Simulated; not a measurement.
# Sn (P-1): further runs

The runs below take Sn through relaxation of cell and atoms, single point, with BLYP+D4, PBE.

Everything below comes from runs of the program. Logs are shortened: lines on timing, memory, paths and dates and some standing lists are left out, and cuts for length are marked.

## Step 1: The cell of the first run

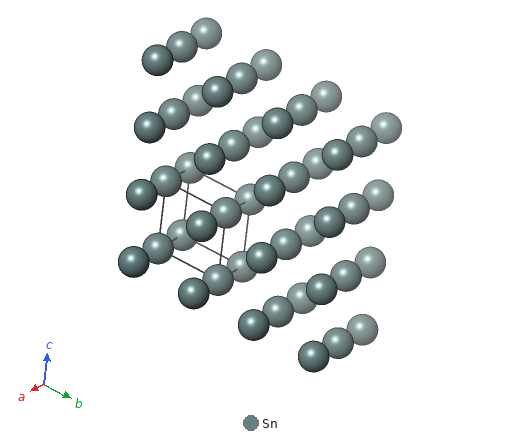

The structure, seen slightly off an axis (tin teal).

This isn't the form of Sn at room conditions, which is tetragonal (white tin).

## Step 2: Relaxation of cell and atoms, BLYP+D4 (cell sheared at random, sigma 0.01, atoms nudged by 0.01 Å)

input.yaml

```yaml
crystal:
  lattice:
    - [-1.89113827, 1.89779276, 1.87320021]
    - [1.8971113, -1.92153722, 1.90291771]
    - [1.88324499, 1.91364394, -1.89694467]
  atoms:
    - { symbol: Sn, position: [0.0, 0.0, 0.0] }
hamiltonian:
  xc: blyp
  pseudopotentials: { kind: paw }
  dispersion: d4
kpoints:
  mp_grid: { grid: [10, 10, 10] }
scf:
  occupations: { method: fermi_dirac, width: 0.05 }
output:
  forces: true
  stress: true
  eigenvalues: true
relax:
  f_tol: 0.01
  max_steps: 40
  cell: { stress_tol: 0.05 }
```

Potentials or basis: built-in PAW.

On the command line:

```sh
$ dft run input.yaml --threads 2 --pin off --max-ram 5632MiB --backend cpu --events-out ev --progress --plain --runs-dir out
```

Standard output:

```text
Warning: RAYON_NUM_THREADS=2 ignored (pool sized by the plan → 2); use --threads N
Engine: dft, x86_64-unknown-linux-gnu
Pseudopotentials: kind: paw
Pseudopotential: Sn, paw, valence charge 14, recommended cutoff 420 eV (normal), Sn.paw
Functional definition: BLYP
  parameter beta = 0.0042
  parameter a = 0.04918
  parameter b = 0.132
  parameter c = 0.2533
  parameter d = 0.349
  exchange = b88_x(beta = beta)
  correlation = lyp_c(a = a, b = b, c = c, d = d)
Crystal: 1 atoms, lattice volume = 27.203 Å³
Basis set: ecut = 420 eV, 543 PW (Γ), exchange–correlation on 48×48×48 points (8 copies of the dense FFT grid, shifted against one another)
Bands: 11, of which v1, the nominal top of the filled ones, is band 7 counted from 1 (6 counted from 0)
Symmetry: 2 space group operations
Space group: P-1 (ITA 2), of the structure as read, at distance tolerance 3.0e-5 Å
k-points: 504 of 1000
Non-local potential: Sn, projectors of the file, l = 0: 2, l = 1: 2, l = 2: 2, l = 3: 2
PAW form: soft (Blöchl's): semilocal exchange-correlation on the pseudo side does not see the compensation charge
PAW frozen core: Sn, regenerated for the run's functional, and the local potential with it (the file was generated under x = pbe(κ = 0.804, μ = 0.2195149727645171), c = pbe(β = 0.06672455060314922))
PAW one-centre angular grid: Sn, 590 points (default); XC on 64 Gauss nodes
Initial density: superposition of atomic densities (neutral atoms: chi_scale 0, normalization atom), corrected by the library's trained network
Initial wavefunctions: pseudopotential atomic-orbital guess
Functional: x = b88, c = lyp
SCF iter   1: F=—  HF=-6041.101864 eV  |F-HF|=—  |Δ(HF+E_count)|=         —  Δρ=7.12e-3  dr2=9.77e-3  ethr=1.77e-3  ⟨swp⟩=5.2  Hψ=33196  notcnv=0
preconditioner: auto → Kerker (q_TF=auto, 2.442 Å⁻¹)  [metal: Δε(μ)=0.018 eV  Ē_g=23.346 eV  σ=0.050 eV  W_gap=0.09  n_scr=12 (ndim 8)  ℏωp=26.6 eV  f_vac=0.000  D(μ)=0.92/eV (n_scr^D=12)]
SCF iter   2: F=—  HF=-6041.100540 eV  |F-HF|=—  |Δ(HF+E_count)|=   1.32e-3  Δρ=4.42e-3  dr2=4.24e-3  ethr=6.98e-5  ⟨swp⟩=1.7  Hψ=10068  notcnv=0
SCF iter   3: F=—  HF=-6041.100357 eV  |F-HF|=—  |Δ(HF+E_count)|=   1.82e-4  Δρ=8.30e-4  dr2=2.43e-4  ethr=3.03e-5  ⟨swp⟩=1.6  Hψ=6192  notcnv=0
SCF iter   4: F=—  HF=-6041.100362 eV  |F-HF|=—  |Δ(HF+E_count)|=   5.05e-6  Δρ=3.38e-4  dr2=1.96e-5  ethr=1.73e-6  ⟨swp⟩=2.0  Hψ=9022  notcnv=0
SCF iter   5: F=—  HF=-6041.100334 eV  |F-HF|=—  |Δ(HF+E_count)|=   2.82e-5  Δρ=6.26e-5  dr2=9.82e-7  ethr=1.40e-7  ⟨swp⟩=2.0  Hψ=9015  notcnv=0
SCF iter   6: F=-6041.100334 eV  HF=-6041.100334 eV  |F-HF|=1.06e-8  |Δ(HF+E_count)|=   5.46e-7  Δρ=1.82e-5  dr2=8.94e-8  ethr=7.14e-10  ⟨swp⟩=7.2  Hψ=29244  notcnv=0
SCF 1 converged in 6 iterations: F = -6041.100334 eV  dr2 = 8.94e-8
relax step   1: F+E_penalty+E_count = -6041.10033364 eV  Δ(F+E_penalty+E_count) = +0.000e0 eV  max|allowed force component| = 0.000e0 eV/Å  Δτ_max = 0.0000 Å  P = +1.032 GPa  Ω = 27.203 Å³  (6 SCF iters, dr2 threshold 1.00e-7 eV, accepted)
[... 11 lines left out ...]
relax step   2: F+E_penalty+E_count = -6041.10301486 eV  Δ(F+E_penalty+E_count) = -2.681e-3 eV  max|allowed force component| = 0.000e0 eV/Å  Δτ_max = 0.0000 Å  P = +0.084 GPa  Ω = 27.815 Å³  energy of the carried Pulay correction = -1.036e-4 eV  (4 SCF iters, dr2 threshold 1.00e-7 eV, accepted)
[... 11 lines left out ...]
relax step   9: F+E_penalty+E_count = -6041.12040734 eV  Δ(F+E_penalty+E_count) = -7.829e-4 eV  max|allowed force component| = 0.000e0 eV/Å  Δτ_max = 0.0000 Å  P = -0.629 GPa  Ω = 28.320 Å³  energy of the carried Pulay correction = -1.911e-4 eV  (4 SCF iters, dr2 threshold 1.00e-7 eV, accepted)
[... 14 lines left out ...]
relax step  13: F+E_penalty+E_count = -6041.12263508 eV  Δ(F+E_penalty+E_count) = -5.050e-6 eV  max|allowed force component| = 0.000e0 eV/Å  Δτ_max = 0.0000 Å  P = -0.005 GPa  Ω = 27.916 Å³  energy of the carried Pulay correction = -1.268e-4 eV  (4 SCF iters, dr2 threshold 1.30e-8 eV, accepted)
[... 7 lines left out ...]
relax step  14: F+E_penalty+E_count = -6041.12265682 eV  Δ(F+E_penalty+E_count) = -2.174e-5 eV  max|allowed force component| = 0.000e0 eV/Å  Δτ_max = 0.0000 Å  P = +0.003 GPa  Ω = 27.913 Å³  energy of the carried Pulay correction = -1.265e-4 eV  (3 SCF iters, dr2 threshold 2.62e-8 eV, accepted)
[... 9 lines left out ...]
relax step  15: F+E_penalty+E_count = -6041.12290456 eV  Δ(F+E_penalty+E_count) = -2.477e-4 eV  max|allowed force component| = 0.000e0 eV/Å  Δτ_max = 0.0000 Å  P = +0.001 GPa  Ω = 27.913 Å³  stress off target by 1.30e-2 GPa  SCF on the basis re-selected at this cell (its energy is not comparable with the rows above)  (5 SCF iters)
basis re-selected at this cell: Δ(F+E_penalty+E_count) = -2.477e-4 eV, ΔP = -0.002 GPa vs the last step (what re-selecting the basis moved, of the pressure what is left beyond the Pulay correction that the steps carried, after the strain that the cell walked since its last selection, with what the two solves' SCF thresholds leave and, on support functions, any second-order correction that the steps lacked; it is no measure of the basis error at this ecutwfc). This SCF's stress stands 1.30e-2 GPa from its target on what of the cell is left free (relax.cell.stress_tol is 5.00e-2 GPa) and its largest allowed force component is 0.00e0 eV/Å (relax.f_tol is 1.00e-2 eV/Å): within both
SCF converged after 5 iterations
Free energy (F): -6041.122905 eV
Harris-Foulkes:  -6041.122905 eV  (|F-HF|=1.36e-11)
Internal energy: -6041.119511 eV  (E = F + TS)
E sigma→0 (E₀):  -6041.121208 eV
Entropy (-TS):   -0.003393 eV (-3.393 meV/atom)
Fermi energy:    10.913710 eV
--- Per-component energies (eV) ---
  E_band       = -80.092752
  E_kinetic    = 187.015834
  E_local      = -843.792722  (includes V_loc(G=0)·N_el)
  E_nonlocal   = -33.361391
  E_hartree    = 526.694927
  E_xc         = -380.627291
  E_vxc        = -94.797594  (∫ρ·V_xc dr)
  E_paw        = -4152.618083  (= ΣΔE_a)
  E_vpaw       = -348.546732  (= ΣTr[D̂ρ^β])
  E_aug_tail   = -0.000000  (compensation charges beyond the density's cutoff)
  E_ewald      = -1343.536636
  E_disp       = -0.767872  (pairwise vdW)
  E_core_change = -0.126277  (= ΣΔE_core)
  E_smearing   = -0.003393  (= −TS)
  E_closure    = 0.000000  (closes the sum)
  Σ components = -6041.122905   (vs F -6041.122905, Δ=0.00e0)
--- Forces (eV/Å), atoms counted from 1 ---
  atom   1  Sn     0.00000000     0.00000000     0.00000000
  max |Σ_I F_I| component: 0.00e0 eV/Å
--- Stress (GPa, compression-positive) ---
       -0.008815       0.000713       0.002202
        0.000713       0.012575       0.002180
        0.002202       0.002180      -0.001205
  P = ⅓ Tr σ = 0.0009 GPa (0.009 kbar)
--- Band table (eV; the first three rows and the last of 504) ---
  k-point 0: bands = ["-10.6533", "-10.6531", "-10.6210", "-10.5527", "-10.5104", "0.0040", "18.0961", "18.4095", "18.4122", "22.4099", "22.8777"]
  k-point 1: bands = ["-10.6475", "-10.6468", "-10.6128", "-10.5538", "-10.5137", "0.2080", "16.5458", "17.8329", "18.1062", "21.4542", "22.6627"]
  k-point 2: bands = ["-10.6501", "-10.6325", "-10.5739", "-10.5567", "-10.5202", "0.8194", "13.5483", "16.7487", "17.7364", "20.8190", "21.5796"]
  k-point 503: bands = ["-10.6772", "-10.6551", "-10.4810", "-10.4560", "-10.4557", "7.5967", "9.0717", "11.2786", "11.2820", "15.1106", "15.7338"]
--- Relaxed structure (14 steps of the walk, 13 accepted, 1 SCFs on fresh bases) ---
  F+E_penalty+E_count = -6041.12290456 eV   max|allowed force component| = 0.000e0 eV/Å   (the final SCF, on the basis selected at the relaxed cell)
  cell:  # Å, volume = 27.9134 Å³
    - [-1.8297379439364019, 2.0840952224409346, 1.83057536774322]
    - [1.8291989997621514, -2.0857064078240173, 1.8284526935288676]
    - [1.8302641274259082, 2.0851716389284296, -1.8289929158882012]
  atoms:
    - { symbol: Sn, position: [0.0, 0.0, 0.0] }
```

It took 1.9 min on 2 threads of Intel Xeon at 2.70GHz, shared host; peak memory 0.5 GiB.

What came out:

```
Free energy                : -6041.1229 eV
Relaxed volume             : 27.91 Å³/atom
Relaxed cell               : a = 3.323 Å, b = 3.323 Å, c = 3.323 Å, α = 113.18°, β = 102.29°, γ = 113.18°
Space group after relaxing : I4/mmm (No. 139)
Energy gained by relaxing  : 22.6 meV/atom
Ionic steps                : 14
Pressure after relaxing    : 0.0 GPa
Band gap on the k mesh     : none (metal or under the smearing width)
```

The path:
```
step  energy change (eV)  largest force (eV/Å)  volume (Å³)
   1              0.0000                0.0000        27.20
   2             -0.0027                0.0000        27.82
   3             -0.0046                0.0000        28.13
   4             -0.0098                0.0000        28.73
   5             -0.0137                0.0000        27.83
   6             -0.0148                0.0000        27.96
   7             -0.0193                0.0000        28.31
   8             -0.0201                0.0000        28.32
   9             -0.0218                0.0000        27.93
  10             -0.0221                0.0000        27.92
  11             -0.0223                0.0000        27.93
  12             -0.0223                0.0000        27.92
  13             -0.0223                0.0000        27.91
  14             -0.0226                0.0000        27.91
```

Final structure:
```cif
data_structure
_symmetry_space_group_name_H-M 'P 1'
_symmetry_Int_Tables_number 1
_cell_length_a 3.3230
_cell_length_b 3.3226
_cell_length_c 3.3231
_cell_angle_alpha 113.176
_cell_angle_beta 102.294
_cell_angle_gamma 113.184
_cell_volume 27.91
loop_
_atom_site_label
_atom_site_type_symbol
_atom_site_fract_x
_atom_site_fract_y
_atom_site_fract_z
_atom_site_occupancy
Sn1 Sn 0.00000 0.00000 0.00000 1
```

Levels at points of the mesh, in eV from the Fermi level:
```csv
k point,band 5,band 6,band 7,band 8,band 9,band 10
"(0.00, 0.00, 0.00)",-21.42,-10.91,7.18,7.50,7.50,11.50
"(0.00, 0.00, -0.50)",-21.37,-6.73,-4.26,3.99,5.94,8.75
"(0.00, -0.50, 0.00)",-21.35,-5.99,-3.92,2.56,3.95,6.97
"(0.00, -0.50, -0.50)",-21.37,-6.73,-4.26,3.99,5.94,8.75
"(-0.50, 0.00, 0.00)",-21.37,-6.73,-4.26,3.99,5.94,8.75
"(-0.50, 0.00, -0.50)",-21.35,-6.00,-3.92,2.57,3.95,6.98
"(-0.50, -0.50, 0.00)",-21.37,-6.73,-4.26,3.99,5.94,8.75
"(-0.50, -0.50, -0.50)",-21.37,-3.32,-1.84,0.36,0.37,4.20
```

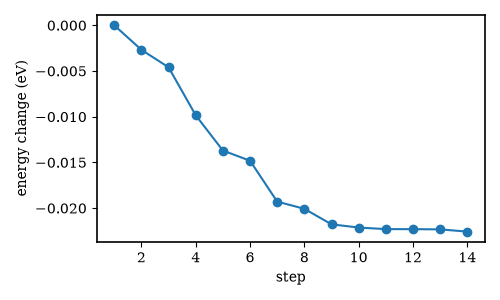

Energy along the run.

Caveat: the plane-wave basis is chosen anew once the cell has moved, so the energies of steps on either side of that aren't comparable. Zero-point motion and thermal expansion aren't in these numbers.

## Step 3: Single point, PBE (cell sheared at random, sigma 0.01, atoms nudged by 0.01 Å)

input.yaml

```yaml
crystal:
  lattice:
    - [-1.89113827, 1.89779276, 1.87320021]
    - [1.8971113, -1.92153722, 1.90291771]
    - [1.88324499, 1.91364394, -1.89694467]
  atoms:
    - { symbol: Sn, position: [0.0, 0.0, 0.0] }
hamiltonian:
  xc: pbe
  pseudopotentials: { kind: paw }
kpoints:
  mp_grid: { grid: [10, 10, 10] }
scf:
  occupations: { method: gaussian, width: 0.027 }
output:
  forces: true
  stress: true
  eigenvalues: true
  write_density: true
  write_potential: true
  elf: true
  volumetric_format: npy
```

Potentials or basis: built-in PAW.

On the command line:

```sh
$ dft run input.yaml --threads 2 --pin off --max-ram 5632MiB --backend cpu --events-out ev --progress --plain --runs-dir out
```

Wall time 8.2 s (2 threads of Intel Xeon at 2.70GHz, shared host); peak memory 0.46 GiB.

It converged, with:

| Property | Result |
| --- | --- |
| Free energy | -6024.1249 eV |
| Pressure | 0.6 GPa |
| Band gap on the k mesh | none (metal or under the smearing width) |

Stress tensor (GPa, compression positive):
```
 0.33 -0.25  0.04
-0.25  0.92  0.06
 0.04  0.06  0.45
```

Levels at points of the mesh, in eV from the Fermi level:
```csv
k point,band 4,band 5,band 6,band 7,band 8,band 9,band 10,band 11
"(0.00, 0.00, 0.00)",-21.40,-21.40,-11.05,7.85,8.02,8.11,12.03,12.16
"(0.00, 0.00, -0.50)",-21.41,-21.32,-6.37,-4.38,3.64,5.54,7.93,8.38
"(0.00, -0.50, 0.00)",-21.41,-21.32,-6.36,-4.37,3.59,5.39,7.89,8.21
"(0.00, -0.50, -0.50)",-21.40,-21.32,-6.49,-4.42,3.76,5.56,8.11,8.35
"(-0.50, 0.00, 0.00)",-21.41,-21.31,-6.29,-4.36,3.57,5.48,7.91,8.28
"(-0.50, 0.00, -0.50)",-21.41,-21.31,-6.31,-4.36,3.53,5.38,7.79,8.24
"(-0.50, -0.50, 0.00)",-21.41,-21.32,-6.43,-4.40,3.71,5.55,8.03,8.37
"(-0.50, -0.50, -0.50)",-21.34,-21.33,-2.44,-0.57,-0.40,-0.35,3.83,3.91
```

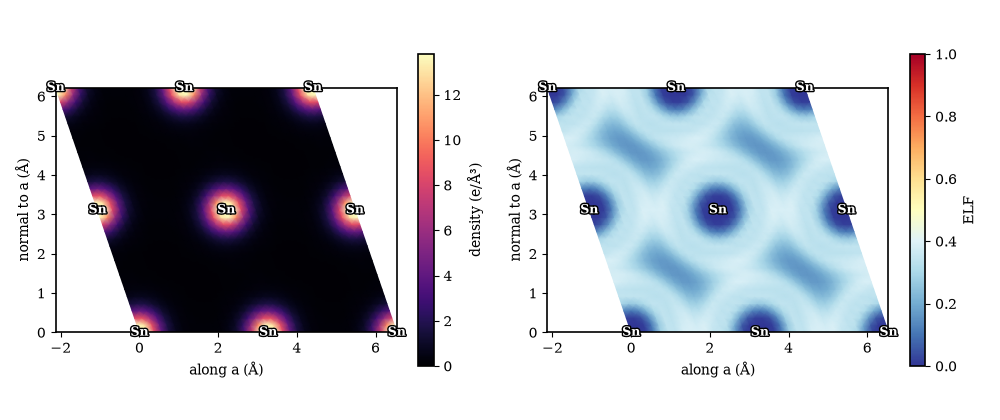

Density (left) and ELF (right) in the ac plane at y = 0.000 (fractional), which holds Sn. Only atoms in the plane are labelled; the density scale stops at 13.80 e/Å³. Both are smooth PAW fields of the valence electrons: close to the nuclei they are not physical.

## Step 4: Single point, PBE (cell sheared at random, sigma 0.01, atoms nudged by 0.01 Å)

input.yaml: that of step 3 with these lines changed.

```diff
@@ -13,3 +13,3 @@
 scf:
-  occupations: { method: gaussian, width: 0.027 }
+  occupations: { method: gaussian, width: 0.028 }
 output:
@@ -18,5 +18 @@
   eigenvalues: true
-  write_density: true
-  write_potential: true
-  elf: true
-  volumetric_format: npy
```

On the command line:

```sh
$ dft run input.yaml --threads 2 --pin off --max-ram 5632MiB --backend cpu --events-out ev --progress --plain --runs-dir out
```

Wall time 5.9 s (2 threads of Intel Xeon at 2.70GHz, shared host); peak memory 0.45 GiB.

Results (log left out):

```
Free energy            : -6024.1250 eV
Pressure               : 0.6 GPa
Band gap on the k mesh : none (metal or under the smearing width)
```

Stress tensor (GPa, compression positive):
```
 0.34 -0.24  0.04
-0.24  0.92  0.06
 0.04  0.06  0.44
```

Levels at points of the mesh, in eV from the Fermi level:
```
              k point  band 5  band 6  band 7  band 8  band 9  band 10
   (0.00, 0.00, 0.00)  -21.40  -11.05    7.85    8.02    8.11    12.03
  (0.00, 0.00, -0.50)  -21.32   -6.37   -4.38    3.64    5.54     7.93
  (0.00, -0.50, 0.00)  -21.32   -6.36   -4.37    3.59    5.39     7.89
 (0.00, -0.50, -0.50)  -21.32   -6.49   -4.42    3.76    5.56     8.11
  (-0.50, 0.00, 0.00)  -21.31   -6.29   -4.36    3.57    5.48     7.91
 (-0.50, 0.00, -0.50)  -21.31   -6.31   -4.36    3.53    5.38     7.79
 (-0.50, -0.50, 0.00)  -21.32   -6.43   -4.40    3.71    5.55     8.03
(-0.50, -0.50, -0.50)  -21.33   -2.44   -0.57   -0.40   -0.35     3.83
```

## Step 5: Summary

| task | level | cell | smearing | gap on the mesh (eV) | pressure (GPa) |
| --- | --- | --- | --- | --- | --- |
| relaxation of cell and atoms | BLYP+D4 | relaxed from: cell sheared at random, sigma 0.01, atoms nudged by 0.01 Å | fermi-dirac 0.05 eV | none | 0.0 |
| single point | PBE | cell sheared at random, sigma 0.01, atoms nudged by 0.01 Å | gaussian 0.027 eV | none | 0.6 |
| single point | PBE | cell sheared at random, sigma 0.01, atoms nudged by 0.01 Å | gaussian 0.028 eV | none | 0.6 |

Alike in all rows: potentials or basis built-in PAW; no spin polarisation; k mesh 10 × 10 × 10; cutoff (eV) 420.

Caveats: the plane-wave basis is chosen anew once the cell has moved, so the energies of steps on either side of that aren't comparable (some runs).

Absolute energies hang on the potentials; compare differences alone.
